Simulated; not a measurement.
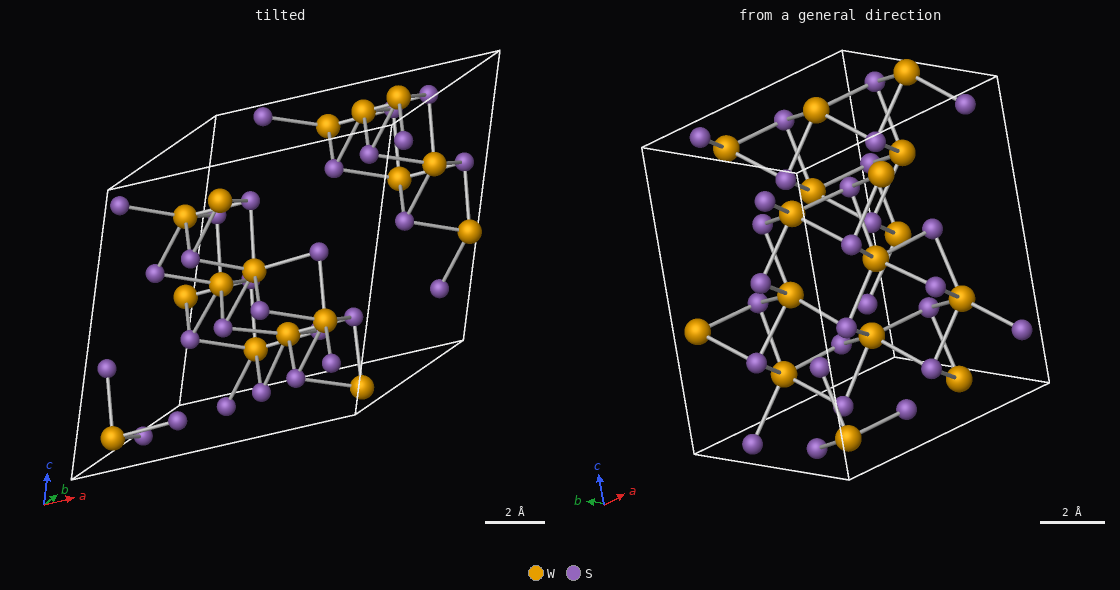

View slightly off an axis and from a general direction, drawn as a ball-and-stick model. One supercell is framed, with atoms on its boundary repeated. The host is WS2, in a cell of 39 sites, and the cell carries a charge of +2.

Question: How does this supercell depart from the perfect host?

Answer: A sulfur vacancy. Around the empty site lie three W at about 2.4 Å.

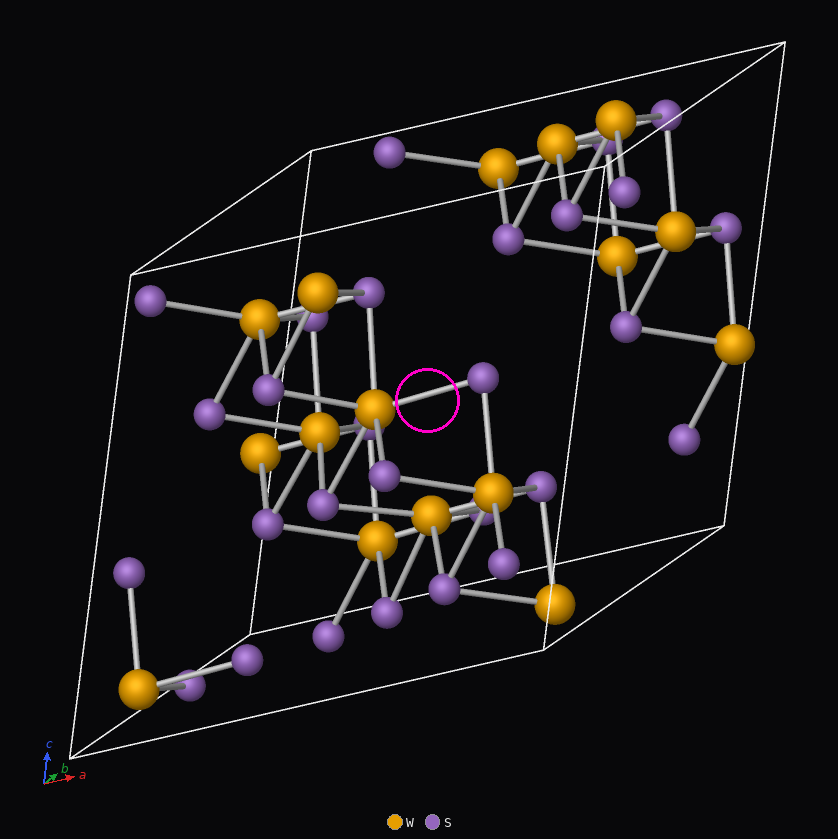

The same cell with a ring at the defect's site.

The atoms were relaxed in the host's cell with the program, DFT PBE, scalar-relativistic, plane waves, PAW.

Timing: a run of the PBE relaxation behind this (38 atoms in its input) needed 67 s of wall time on 4 threads of Intel Xeon 6975P-C (Granite Rapids), with a peak memory of 3.3 GiB. The machine was shared, and the program was a development build.
